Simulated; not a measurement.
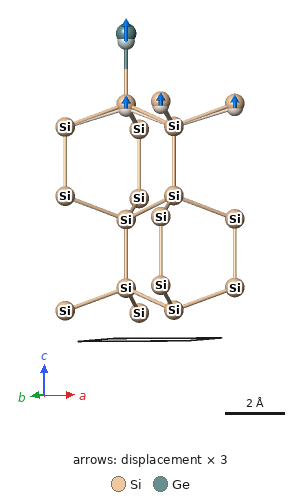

A constrained relaxation of a slab of composition Si6Ge (cut from the P6_3/mmc phase). The starting structure is drawn faded, the final one solid; blue arrows show the displacements, magnified 3 times.

A ball-and-stick model of the cell of the calculation, outlined in the plane, without the vacuum, seen from a free direction.

Case: Ge put at a top Si site. The slab is the (0 0 1) face of Si with Ge on it. 3 atoms are held fixed.

Method: DFT PBEsol, scalar-relativistic, plane waves, PAW. (plane-wave cutoff 420 eV; k-point mesh 9 × 9 × 1; occupations gaussian; smearing width 0.05 eV; collinear spin; dipole correction; atoms relaxed in a fixed cell; force threshold 0.03 eV/Å; at most 70 steps)

> Atoms of which element are displaced furthest, and by how much?

Germanium: up to 0.27 Å, against 0.15 Å for silicon.

> What happened in the run?

The energy falls by 0.124 eV per cell of the calculation in 2 accepted moves (3 points after the start). Largest force component left free by the constraints: 1.1 eV/Å at the start, 0.027 eV/Å at the end. 1 step only repeated the SCF at the same geometry. The Ge atom moves most: 0.27 Å along the normal (+c). By element the largest moves are Ge 0.27 Å, Si 0.15 Å. The cell doesn't change. Near-neighbour distances that change, for instance: Ge–Si 2.320 → 2.435 Å, Si–Si 2.308 → 2.352 Å, Si–Si 2.393 → 2.382 Å, Si–Si 2.336 → 2.344 Å. Among the angles between lasting bonds that change: Si–Si–Ge 106.9° → 110.1°, Si–Si–Si 106.9° → 110.1°, Si–Si–Si 111.9° → 108.8°.

Limits of the set-up: the periodic images lie only 3.8 Å apart, so the values are limited by the cell's size.

Timing: the PBEsol relaxation behind this (7 atoms in its input) took 67 s (wall time) on one thread of AMD EPYC 9R45 (Zen 5), with a peak memory of 0.67 GiB. Command: `dft run input.yaml --threads 1 --pin off --max-ram 2560MiB --backend cpu --events-out ev --progress --plain --runs-dir out`. The host was shared with other jobs. The program was a development build.
